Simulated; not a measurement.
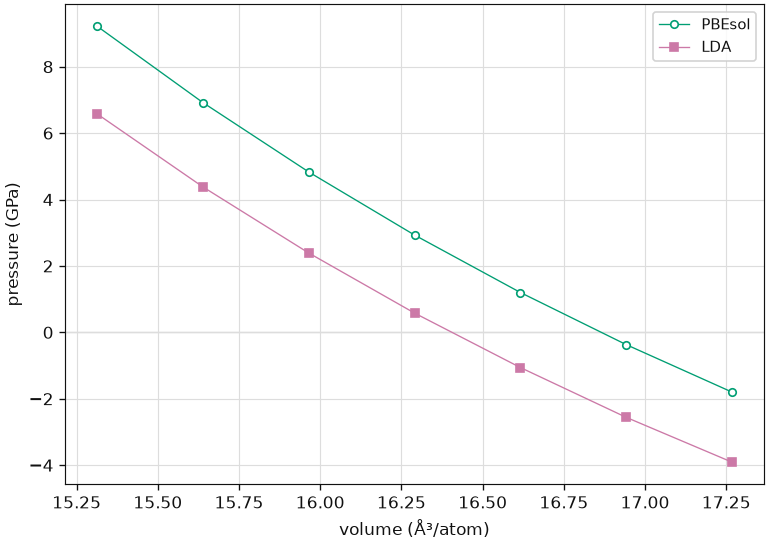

Plotted: pressure against volume, with one curve for each functional, for BeSe (space group F-43m).

Calculation: all-electron LAPW DFT, no spin polarisation; energies at scaled volumes of the given cell, shape and fractions fixed, counted from the fit's minimum, third-order Birch-Murnaghan fit. All runs: no spin polarisation.

k mesh 9×9×9; occupations Fermi–Dirac; smearing width 0.05 eV; potentials all electron LAPW, scalar relativistic.

The numbers behind the figure:

PBEsol:
```json
{"volume (Å³/atom)": "15.31", "pressure (GPa)": "9.22"}
{"volume (Å³/atom)": "15.64", "pressure (GPa)": "6.92"}
{"volume (Å³/atom)": "15.96", "pressure (GPa)": "4.83"}
{"volume (Å³/atom)": "16.29", "pressure (GPa)": "2.93"}
{"volume (Å³/atom)": "16.62", "pressure (GPa)": "1.20"}
{"volume (Å³/atom)": "16.94", "pressure (GPa)": "-0.37"}
{"volume (Å³/atom)": "17.27", "pressure (GPa)": "-1.80"}
```

LDA:
```json
{"volume (Å³/atom)": "15.31", "pressure (GPa)": "6.58"}
{"volume (Å³/atom)": "15.64", "pressure (GPa)": "4.38"}
{"volume (Å³/atom)": "15.96", "pressure (GPa)": "2.39"}
{"volume (Å³/atom)": "16.29", "pressure (GPa)": "0.58"}
{"volume (Å³/atom)": "16.62", "pressure (GPa)": "-1.06"}
{"volume (Å³/atom)": "16.94", "pressure (GPa)": "-2.56"}
{"volume (Å³/atom)": "17.27", "pressure (GPa)": "-3.91"}
```

Wall time of the runs with 2 atoms in the input: LDA equation of state, 48 s; PBEsol equation of state, 56 s. They ran on one thread of Arm Neoverse V1. Each time covers all that its run computed. The hosts were shared, and the program was a development build.
